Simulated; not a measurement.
**ZrO2: how the settings move a relaxation**

Aim: see which settings change the result for ZrO2, by how much, and at what cost.

The COD entry's cell or inner coordinates are ideal or old and differ from later refinements, so a difference from it is no clean test against experiment.

Computed with an electronic-structure code (reference: DFT, r2SCAN, PAW with the program's default frozen-core files, scalar-relativistic; relaxation of cell and atoms, unless a step's input says otherwise).

## (1) Starting point

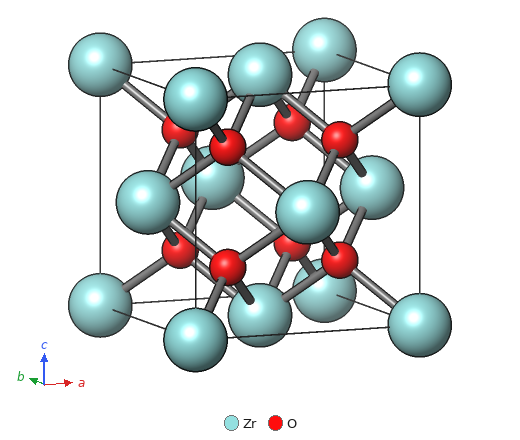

Start, viewed slightly off an axis; zirconium light teal, oxygen red. Atoms on the faces are drawn again on the opposite ones. The cell drawn here is the conventional one.

As a file:

```
Zr O
1.0
     0.00000    2.53500    2.53500
     2.53500    0.00000    2.53500
     2.53500    2.53500    0.00000
Zr O
1 2
Direct
  0.00000 0.00000 0.00000
  0.25000 0.25000 0.25000
  0.75000 0.75000 0.75000
```

## (2) Baseline

File input.yaml:

```yaml
crystal:
  lattice:
    - [0.0, 2.535, 2.535]
    - [2.535, 0.0, 2.535]
    - [2.535, 2.535, 0.0]
  atoms:
    - { symbol: Zr, position: [0.0, 0.0, 0.0] }
    - { symbol: O, position: [0.25, 0.25, 0.25] }
    - { symbol: O, position: [0.75, 0.75, 0.75] }
kpoints:
  mp_grid: { grid: [10, 10, 10] }
scf:
  occupations: { method: fermi_dirac, width: 0.1 }
hamiltonian:
  xc: r2scan
  pseudopotentials: { kind: paw }
relax:
  f_tol: 0.002
  max_steps: 80
  cell: {}
output:
  forces: true
  stress: true
```

On the command line:

```
$ dft run input.yaml --threads 2 --pin off --max-ram 6144MiB --backend cpu --events-out ev --progress --plain --runs-dir out
```

The main lines of its log:

```text
[...]
Basis set: ecut = 500 eV, 869 PW (Γ), exchange–correlation on 108×108×108 points (64 copies of the dense FFT grid, shifted against one another)
[...]
k-points: 47 of 1000
[...]
SCF iter   1: F=—  HF=-5337.987457 eV  |F-HF|=—  |Δ(HF+E_count)|=         —  Δρ=1.63e-2  dr2=1.05e-1  dr2_τ=1.99e-1  ethr=1.77e-3  ⟨swp⟩=5.4  Hψ=3686  notcnv=0
preconditioner: auto → none  [insulator: Δε(μ)=4.266 eV  Ē_g=18.472 eV  σ=0.100 eV  W_gap=1.00  n_scr=14 (ndim 8)  ℏωp=30.5 eV  f_vac=0.025  D(μ)=0.00/eV (n_scr^D=0)  ε∞_Penn≈3.7]
SCF iter   2: F=—  HF=-5338.061517 eV  |F-HF|=—  |Δ(HF+E_count)|=   7.41e-2  Δρ=1.19e-2  dr2=2.55e-2  dr2_τ=9.81e-3  ethr=4.39e-4  ⟨swp⟩=2.1  Hψ=1689  notcnv=0
[...]
relax step   1: F+E_penalty+E_count = -5338.05591658 eV  Δ(F+E_penalty+E_count) = +0.000e0 eV  max|allowed force component| = 2.313e-18 eV/Å  Δτ_max = 0.0000 Å  P = +3.005 GPa  Ω = 32.581 Å³  (6 SCF iters, dr2 threshold 1.00e-7 eV, accepted)
[...]
relax step   2: F+E_penalty+E_count = -5338.05888479 eV  Δ(F+E_penalty+E_count) = -2.968e-3 eV  max|allowed force component| = 3.277e-18 eV/Å  Δτ_max = 0.0000 Å  P = -0.549 GPa  Ω = 33.027 Å³  energy of the carried Pulay correction = -3.920e-4 eV  (5 SCF iters
[...]
relax step   3: F+E_penalty+E_count = -5338.05906725 eV  Δ(F+E_penalty+E_count) = -1.825e-4 eV  max|allowed force component| = 6.939e-18 eV/Å  Δτ_max = 0.0000 Å  P = -0.009 GPa  Ω = 32.957 Å³  energy of the carried Pulay correction = -3.311e-4 eV  (4 SCF iters
[...]
SCF iter   4: F=—  HF=-5338.059389 eV  |F-HF|=—  |Δ(HF+E_count)|=   1.57e-7  Δρ=2.29e-6  dr2=5.10e-10  dr2_τ=4.87e-10  ethr=3.41e-10  ⟨swp⟩=2.0  Hψ=1096  notcnv=0
SCF iter   5: F=-5338.059389 eV  HF=-5338.059389 eV  |F-HF|=1.62e-10  |Δ(HF+E_count)|=   2.62e-9  Δρ=4.04e-7  dr2=1.56e-11  dr2_τ=8.27e-12  ethr=1.00e-12  ⟨swp⟩=4.8  Hψ=3980  notcnv=0
[...]
relax step   4: F+E_penalty+E_count = -5338.05938864 eV  Δ(F+E_penalty+E_count) = -3.214e-4 eV  max|allowed force component| = 5.301e-18 eV/Å  Δτ_max = 0.0000 Å  P = -0.017 GPa  Ω = 32.957 Å³  stress off target by 1.67e-2 GPa  SCF on the basis re-selected at t
[...]
SCF converged after 5 iterations
Free energy (F): -5338.059389 eV
[...]
E sigma→0 (E₀):  -5338.059389 eV
Fermi energy:    13.808547 eV
[...]
  P = ⅓ Tr σ = -0.0167 GPa (-0.167 kbar)
--- Relaxed structure (3 steps of the walk, 3 accepted, 1 SCFs on fresh bases) ---
[...]
```

Wall time 6.9 s (2 threads of Arm Neoverse V1, shared host); peak memory 0.41 GiB.

## (3) Changed: mp_grid.grid [6, 6, 6], occupations.method methfessel_paxton, occupations.width 0.15

input.yaml: that of step 2 with these lines changed.

```diff
@@ -10,5 +10,5 @@
 kpoints:
-  mp_grid: { grid: [10, 10, 10] }
+  mp_grid: { grid: [6, 6, 6] }
 scf:
-  occupations: { method: fermi_dirac, width: 0.1 }
+  occupations: { method: methfessel_paxton, width: 0.15 }
 hamiltonian:
```

On the command line:

```
$ dft run input.yaml --threads 2 --pin off --max-ram 6144MiB --backend cpu --events-out ev --progress --plain --runs-dir out
```

The log of the run:

```text
Engine: dft
Pseudopotentials: kind: paw
Pseudopotential: Zr, paw, valence charge 12, recommended cutoff 500 eV (meta_gga), Zr.paw
Pseudopotential: O, paw, valence charge 6, recommended cutoff 500 eV (meta_gga), O.paw
Functional definition: r2SCAN
  parameter k0 = 0.174
  parameter k1 = 0.065
  parameter a1 = 4.9479
  exchange = r2scan_x(k0 = k0, k1 = k1, a1 = a1)
  correlation = r2scan_c
Crystal: 3 atoms, lattice volume = 32.581 Å³
Basis set: ecut = 500 eV, 869 PW (Γ), exchange–correlation on 108×108×108 points (64 copies of the dense FFT grid, shifted against one another)
Bands: 16, of which v1, the nominal top of the filled ones, is band 12 counted from 1 (11 counted from 0)
Symmetry: 48 space group operations
Space group: Fm-3m (ITA 225), of the structure as read, at distance tolerance 3.2e-5 Å
k-points: 16 of 216
Non-local potential: Zr, projectors of the file, l = 0: 3, l = 1: 2, l = 2: 2, l = 3: 2
Non-local potential: O, projectors of the file, l = 0: 2, l = 1: 2, l = 2: 1
PAW form: soft (Blöchl's): semilocal exchange-correlation on the pseudo side does not see the compensation charge
PAW frozen core: Zr, regenerated for the run's functional (the file was generated under x = pbe(κ = 0.804, μ = 0.2195149727645171), c = pbe(β = 0.06672455060314922))
PAW frozen core: O, regenerated for the run's functional (the file was generated under x = pbe(κ = 0.804, μ = 0.2195149727645171), c = pbe(β = 0.06672455060314922))
PAW one-centre angular grid: Zr, 590 points (default); XC on 160 Gauss nodes
PAW one-centre angular grid: O, 302 points (default); XC on 160 Gauss nodes
Initial density: superposition of atomic densities (neutral atoms: chi_scale 0, normalization atom), corrected by the library's trained network
Initial wavefunctions: pseudopotential atomic-orbital guess
Functional: x = r2scan, c = r2scan; τ floored in thin density (d = 2e-4 eV/Å³)
SCF iter   1: F=—  HF=-5337.987411 eV  |F-HF|=—  |Δ(HF+E_count)|=         —  Δρ=1.63e-2  dr2=1.05e-1  dr2_τ=1.99e-1  ethr=1.77e-3  ⟨swp⟩=5.2  Hψ=1239  notcnv=0
preconditioner: auto → none  [insulator: Δε(μ)=4.266 eV  Ē_g=18.474 eV  σ=0.150 eV  W_gap=1.00  n_scr=14 (ndim 8)  ℏωp=30.5 eV  f_vac=0.025  D(μ)=-0.00/eV (n_scr^D=0)  ε∞_Penn≈3.7]
SCF iter   2: F=—  HF=-5338.061486 eV  |F-HF|=—  |Δ(HF+E_count)|=   7.41e-2  S|Δr|=    0.00e0  Δρ=1.19e-2  dr2=2.55e-2  dr2_τ=9.81e-3  ethr=4.39e-4  ⟨swp⟩=2.0  Hψ=573  notcnv=0
SCF iter   3: F=—  HF=-5338.055575 eV  |F-HF|=—  |Δ(HF+E_count)|=   5.91e-3  S|Δr|=    0.00e0  Δρ=3.33e-3  dr2=1.57e-3  dr2_τ=2.22e-4  ethr=1.06e-4  ⟨swp⟩=2.0  Hψ=377  notcnv=0
SCF iter   4: F=—  HF=-5338.055884 eV  |F-HF|=—  |Δ(HF+E_count)|=   3.09e-4  S|Δr|=    0.00e0  Δρ=7.91e-4  dr2=7.88e-5  dr2_τ=1.98e-5  ethr=6.54e-6  ⟨swp⟩=3.0  Hψ=459  notcnv=0
SCF iter   5: F=—  HF=-5338.055892 eV  |F-HF|=—  |Δ(HF+E_count)|=   7.93e-6  S|Δr|=    0.00e0  Δρ=8.81e-5  dr2=6.21e-7  dr2_τ=2.03e-7  ethr=3.28e-7  ⟨swp⟩=2.0  Hψ=349  notcnv=0
SCF iter   6: F=-5338.055893 eV  HF=-5338.055893 eV  |F-HF|=6.14e-9  |Δ(HF+E_count)|=   1.10e-6  S|Δr|=    0.00e0  Δρ=1.30e-5  dr2=1.83e-8  dr2_τ=7.16e-9  ethr=4.17e-10  ⟨swp⟩=4.9  Hψ=948  notcnv=0
SCF 1 converged in 6 iterations: F = -5338.055893 eV  dr2 = 1.83e-8
relax step   1: F+E_penalty+E_count = -5338.05589302 eV  Δ(F+E_penalty+E_count) = +0.000e0 eV  max|allowed force component| = 1.349e-18 eV/Å  Δτ_max = 0.0000 Å  P = +3.004 GPa  Ω = 32.581 Å³  (6 SCF iters, dr2 threshold 1.00e-7 eV, accepted)
Crystal: 3 atoms, lattice volume = 33.027 Å³
Initial density: handed on by an earlier stage of this run
Initial wavefunctions: those handed on with the density
iter 1 solved again at ethr=5.83e-6 eV; its pass at ethr=3.10e-3 eV (dr2=1.40e-3 eV) is discarded
SCF iter   1: F=—  HF=-5338.055018 eV  |F-HF|=—  |Δ(HF+E_count)|=         —  Δρ=1.89e-3  dr2=1.05e-3  dr2_τ=4.51e-3  ethr=5.83e-6  ⟨swp⟩=2.2  Hψ=1606  notcnv=0
preconditioner: auto → none  [insulator: Δε(μ)=3.863 eV  Ē_g=18.163 eV  σ=0.150 eV  W_gap=1.00  n_scr=14 (ndim 8)  ℏωp=30.3 eV  f_vac=0.028  D(μ)=-0.00/eV (n_scr^D=0)  ε∞_Penn≈3.8]
SCF iter   2: F=—  HF=-5338.058872 eV  |F-HF|=—  |Δ(HF+E_count)|=   3.85e-3  S|Δr|=    0.00e0  Δρ=6.59e-4  dr2=1.17e-4  dr2_τ=3.83e-5  ethr=4.36e-6  ⟨swp⟩=2.6  Hψ=432  notcnv=0
SCF iter   3: F=—  HF=-5338.058866 eV  |F-HF|=—  |Δ(HF+E_count)|=   6.22e-6  S|Δr|=    0.00e0  Δρ=3.29e-4  dr2=3.44e-5  dr2_τ=5.81e-6  ethr=4.89e-7  ⟨swp⟩=2.5  Hψ=423  notcnv=0
SCF iter   4: F=—  HF=-5338.058864 eV  |F-HF|=—  |Δ(HF+E_count)|=   2.36e-6  S|Δr|=    0.00e0  Δρ=1.34e-4  dr2=2.38e-6  dr2_τ=4.63e-7  ethr=1.43e-7  ⟨swp⟩=2.0  Hψ=378  notcnv=0
SCF iter   5: F=-5338.058864 eV  HF=-5338.058864 eV  |F-HF|=1.41e-7  |Δ(HF+E_count)|=   3.74e-9  S|Δr|=    0.00e0  Δρ=3.00e-5  dr2=2.80e-7  dr2_τ=3.00e-8  ethr=1.25e-9  ⟨swp⟩=3.0  Hψ=1041  notcnv=0
SCF 2 converged in 5 iterations: F = -5338.058864 eV  dr2 = 2.80e-7
relax step   2: F+E_penalty+E_count = -5338.05886361 eV  Δ(F+E_penalty+E_count) = -2.971e-3 eV  max|allowed force component| = 5.590e-18 eV/Å  Δτ_max = 0.0000 Å  P = -0.548 GPa  Ω = 33.027 Å³  energy of the carried Pulay correction = -3.876e-4 eV  (5 SCF iters, dr2 threshold 3.00e-7 eV, accepted)
Crystal: 3 atoms, lattice volume = 32.957 Å³
iter 1 solved again at ethr=1.16e-7 eV; its pass at ethr=3.10e-3 eV (dr2=2.77e-5 eV) is discarded
SCF iter   1: F=—  HF=-5338.058955 eV  |F-HF|=—  |Δ(HF+E_count)|=         —  Δρ=2.68e-4  dr2=2.06e-5  dr2_τ=1.06e-4  ethr=1.16e-7  ⟨swp⟩=2.0  Hψ=1587  notcnv=0
preconditioner: auto → none  [insulator: Δε(μ)=3.888 eV  Ē_g=18.195 eV  σ=0.150 eV  W_gap=1.00  n_scr=14 (ndim 8)  ℏωp=30.3 eV  f_vac=0.025  D(μ)=-0.00/eV (n_scr^D=0)  ε∞_Penn≈3.8]
SCF iter   2: F=—  HF=-5338.059045 eV  |F-HF|=—  |Δ(HF+E_count)|=   9.03e-5  S|Δr|=    0.00e0  Δρ=8.17e-5  dr2=2.00e-6  dr2_τ=6.16e-7  ethr=8.59e-8  ⟨swp⟩=2.1  Hψ=448  notcnv=0
SCF iter   3: F=—  HF=-5338.059045 eV  |F-HF|=—  |Δ(HF+E_count)|=   1.05e-7  S|Δr|=    0.00e0  Δρ=4.46e-5  dr2=6.49e-7  dr2_τ=1.16e-7  ethr=1.25e-9  ⟨swp⟩=4.9  Hψ=934  notcnv=0
SCF iter   4: F=-5338.059045 eV  HF=-5338.059045 eV  |F-HF|=2.05e-8  |Δ(HF+E_count)|=   7.07e-8  S|Δr|=    0.00e0  Δρ=1.86e-5  dr2=4.75e-8  dr2_τ=9.04e-9  ethr=1.25e-9  ⟨swp⟩=4.5  Hψ=835  notcnv=0
SCF 3 converged in 4 iterations: F = -5338.059045 eV  dr2 = 4.75e-8
relax step   3: F+E_penalty+E_count = -5338.05904524 eV  Δ(F+E_penalty+E_count) = -1.816e-4 eV  max|allowed force component| = 1.388e-17 eV/Å  Δτ_max = 0.0000 Å  P = -0.009 GPa  Ω = 32.957 Å³  energy of the carried Pulay correction = -3.275e-4 eV  (4 SCF iters, dr2 threshold 3.00e-7 eV, accepted)
Initial wavefunctions: pseudopotential atomic-orbital guess (no wavefunctions were taken with the density)
iter 1 solved again at ethr=2.22e-8 eV; its pass at ethr=3.10e-3 eV (dr2=5.32e-6 eV) is discarded
SCF iter   1: F=—  HF=-5338.059396 eV  |F-HF|=—  |Δ(HF+E_count)|=         —  Δρ=2.02e-4  dr2=3.61e-7  dr2_τ=5.60e-7  ethr=2.22e-8  ⟨swp⟩=3.6  Hψ=2003  notcnv=0
preconditioner: auto → none  [insulator: Δε(μ)=3.886 eV  Ē_g=18.193 eV  σ=0.150 eV  W_gap=1.00  n_scr=14 (ndim 8)  ℏωp=30.3 eV  f_vac=0.025  D(μ)=-0.00/eV (n_scr^D=0)  ε∞_Penn≈3.8]
SCF iter   2: F=—  HF=-5338.059410 eV  |F-HF|=—  |Δ(HF+E_count)|=   1.43e-5  S|Δr|=    0.00e0  Δρ=1.01e-4  dr2=9.98e-8  dr2_τ=2.16e-6  ethr=1.50e-9  ⟨swp⟩=2.6  Hψ=424  notcnv=0
SCF iter   3: F=—  HF=-5338.059404 eV  |F-HF|=—  |Δ(HF+E_count)|=   6.28e-6  S|Δr|=    0.00e0  Δρ=2.71e-5  dr2=8.88e-8  dr2_τ=1.04e-7  ethr=4.16e-10  ⟨swp⟩=2.2  Hψ=443  notcnv=0
SCF iter   4: F=—  HF=-5338.059404 eV  |F-HF|=—  |Δ(HF+E_count)|=   1.55e-7  S|Δr|=    0.00e0  Δρ=2.36e-6  dr2=5.28e-10  dr2_τ=5.25e-10  ethr=3.70e-10  ⟨swp⟩=2.0  Hψ=373  notcnv=0
SCF iter   5: F=-5338.059404 eV  HF=-5338.059404 eV  |F-HF|=1.47e-10  |Δ(HF+E_count)|=   3.13e-9  S|Δr|=    0.00e0  Δρ=4.15e-7  dr2=1.63e-11  dr2_τ=9.49e-12  ethr=1.00e-12  ⟨swp⟩=4.8  Hψ=1355  notcnv=0
SCF 4 converged in 5 iterations: F = -5338.059404 eV  dr2 = 1.63e-11
relax step   4: F+E_penalty+E_count = -5338.05940432 eV  Δ(F+E_penalty+E_count) = -3.591e-4 eV  max|allowed force component| = 1.369e-17 eV/Å  Δτ_max = 0.0000 Å  P = -0.017 GPa  Ω = 32.957 Å³  stress off target by 1.70e-2 GPa  SCF on the basis re-selected at this cell (its energy is not comparable with the rows above)  (5 SCF iters)
basis re-selected at this cell: Δ(F+E_penalty+E_count) = -3.591e-4 eV, ΔP = -0.008 GPa vs the last step (what re-selecting the basis moved, of the pressure what is left beyond the Pulay correction that the steps carried, after the strain that the cell walked since its last selection, with what the two solves' SCF thresholds leave and, on support functions, any second-order correction that the steps lacked; it is no measure of the basis error at this ecutwfc). This SCF's stress stands 1.70e-2 GPa from its target on what of the cell is left free (relax.cell.stress_tol is 5.00e-2 GPa) and its largest allowed force component is 1.37e-17 eV/Å (relax.f_tol is 2.00e-3 eV/Å): within both
SCF converged after 5 iterations
Stability not checked: this state was not tested for a lower state beside it, because cold or Methfessel-Paxton smearing, or corrected tetrahedra, fill the levels in a way that the test cannot read (fill_not_monotonic; see scf.lower_state_search)
Free energy (F): -5338.059404 eV
Harris-Foulkes:  -5338.059404 eV  (|F-HF|=1.47e-10)
Internal energy: -5338.059404 eV  (E = F + TS)
E sigma→0 (E₀):  -5338.059404 eV
Fermi energy:    13.787766 eV
Step filling:    the computed levels leave a gap of 3.8864 eV = 25.9 smearing widths at the electron count; against every level under it full and every level over it empty, smearing changes F+E_penalty+E_count by +1.24e-73 meV and its σ→0 estimate by -1.03e-71 meV
--- Per-component energies (eV) ---
  E_band       = -80.387801
  E_kinetic    = 689.417168
  E_local      = -1139.459215  (includes V_loc(G=0)·N_el)
  E_nonlocal   = 169.275993
  E_hartree    = 376.867285
  E_xc         = -305.738831
  E_vxc        = -426.447908  (∫ρ·V_xc dr)
  E_paw        = -3289.491567  (= ΣΔE_a)
  E_vpaw       = -152.707276  (= ΣTr[D̂ρ^β])
  E_aug_tail   = 0.001929  (compensation charges beyond the density's cutoff)
  E_vtau       = 25.796894  (kinetic-family band-sum trace: ∫τ·v_τ [+ j·A + Jᵃ·Aᵃ] dr)
  E_ewald      = -1838.703542
  E_core_change = -0.228623  (= ΣΔE_core)
  E_smearing   = 0.000000  (= −TS)
  E_closure    = 0.000000  (closes the sum)
  Σ components = -5338.059404   (vs F -5338.059404, Δ=0.00e0)
--- Forces (eV/Å), atoms counted from 1 ---
  atom   1  Zr    -0.00000000     0.00000000     0.00000000
  atom   2  O     -0.00000000     0.00000000     0.00000000
  atom   3  O      0.00000000    -0.00000000     0.00000000
  max |Σ_I F_I| component: 3.61e-18 eV/Å
--- Stress (GPa, compression-positive) ---
       -0.016993      -0.000000      -0.000000
       -0.000000      -0.016993      -0.000000
       -0.000000      -0.000000      -0.016993
  P = ⅓ Tr σ = -0.0170 GPa (-0.170 kbar)
--- Relaxed structure (3 steps of the walk, 3 accepted, 1 SCFs on fresh bases) ---
  F+E_penalty+E_count = -5338.05940432 eV   max|allowed force component| = 1.369e-17 eV/Å   (the final SCF, on the basis selected at the relaxed cell)
  cell:  # Å, volume = 32.9570 Å³
    - [2.165533113980625e-34, 2.5447166556447445, 2.5447166556447445]
    - [2.5447166556447445, -7.643058049343386e-35, 2.5447166556447445]
    - [2.5447166556447445, 2.5447166556447445, 5.095372032895589e-35]
  atoms:
    - { symbol: Zr, position: [1.6079258251353032e-34, -2.20460191446262e-34, -1.3309388591032795e-34] }
    - { symbol: O, position: [0.24999999999999994, 0.24999999999999994, 0.24999999999999994] }
    - { symbol: O, position: [0.7499999999999998, 0.7499999999999998, 0.7499999999999998] }
```

Wall time 3.5 s (2 threads of Arm Neoverse V1, shared host); peak memory 0.38 GiB.

Changing the k-point mesh and smearing hardly moves the energy: 0.0 meV/atom. Cost: 3.5 s against 6.9 s.

## (4) Side by side

```csv
run,ending,energy change,pressure (GPa),gap (eV),force (eV/Å),cycles,time
reference,converged,0,0.0,3.89,0.00,20,6.9 s
"1: mp_grid.grid [6, 6, 6], occupations.method methfessel_paxton, occupations.width 0.15",converged,0.0 meV/atom (σ→0),0.0,3.89,0.00,20,3.5 s
```

Changing the k-point mesh and smearing hardly moves the energy: 0.0 meV/atom. Cost: 3.5 s against 6.9 s.
